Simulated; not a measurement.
Here is a crystal structure:

```
Hg
1.0
     3.89841    0.00000    0.00000
    -1.94921    3.37612    0.00000
     0.00000    0.00000    5.75349
Hg
3
Direct
  0.00000 0.00000 0.00000
  0.66667 0.33333 0.33333
  0.33333 0.66667 0.66667
```

> Summarise the structure in words.

The element is mercury. The atoms follow space group R-3m (No. 166); the Bravais lattice is rhombohedral (trigonal R). The cell holds three atoms. Around each Hg lie six Hg in a distorted octahedral arrangement at 2.96 Å. The bonds build a three-dimensional framework.

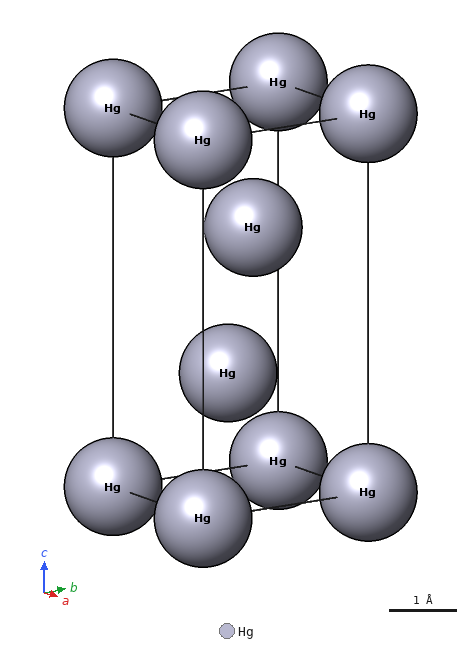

The image is a spheres-only drawing of a crystal, viewed slightly off an axis. Atoms at the boundary of the conventional unit cell (the box) are drawn once for each face, edge or corner they touch.

The structure comes from a structure as deposited in the Crystallography Open Database. Relaxation method: unnamed code, DFT PBEsol, scalar-relativistic, plane waves, PAW.

The PBEsol cell relaxation behind this took 37 s (wall time) on one thread of Arm Neoverse V1, with a peak memory of 0.35 GiB. The host was shared, so the time is rough. The program was a development build.
